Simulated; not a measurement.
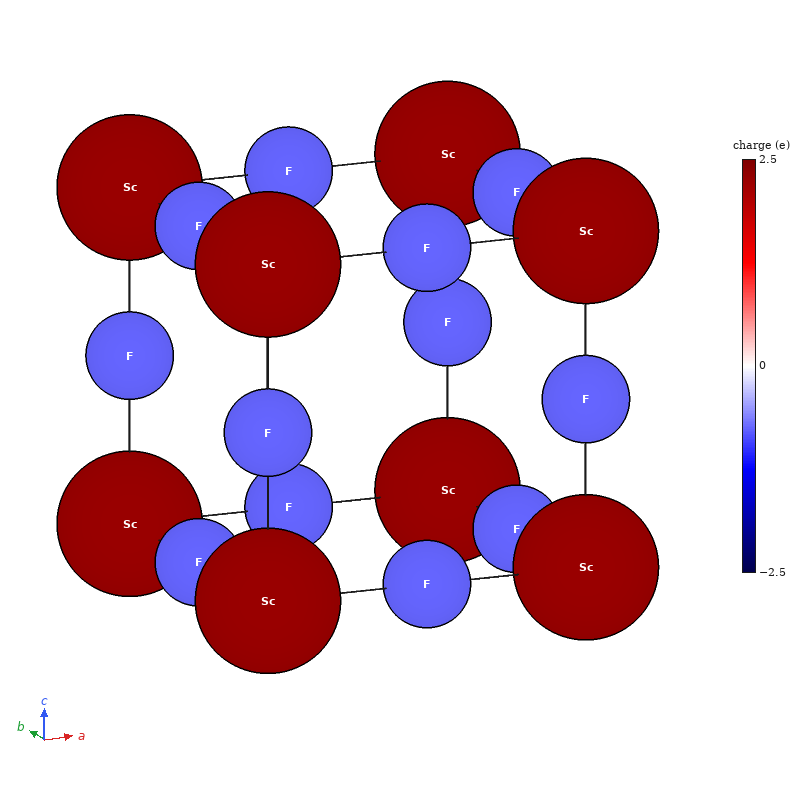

An orthographic spheres-only view of the structure, slightly off an axis. The simulation cell is drawn as a box. The atoms of this ScF3 cell are coloured by their Bader charge.

Electronic-structure method: unnamed code, DFT PBE, scalar-relativistic, plane waves, PAW. Parameters: a plane-wave cutoff of 420 eV, k-grid 6×6×6, Gaussian smearing of 0.02 eV, no spin polarisation.

Interpret the colouring.

Most positive: Sc; most negative: F. Charges: about Sc +2.2 e; F -0.7 e.

Provenance: a measured structure from the Crystallography Open Database. Earlier steps of the study may have refined or changed the cell and positions. It was run through an electronic-structure code as a DFT input.

Time and hardware: a run of the PBE single point behind this (4 atoms in its input) took 29 s of wall time on one thread of Arm Neoverse V1, with a peak memory of 0.34 GiB. The host was shared with other jobs. The program was a development build.
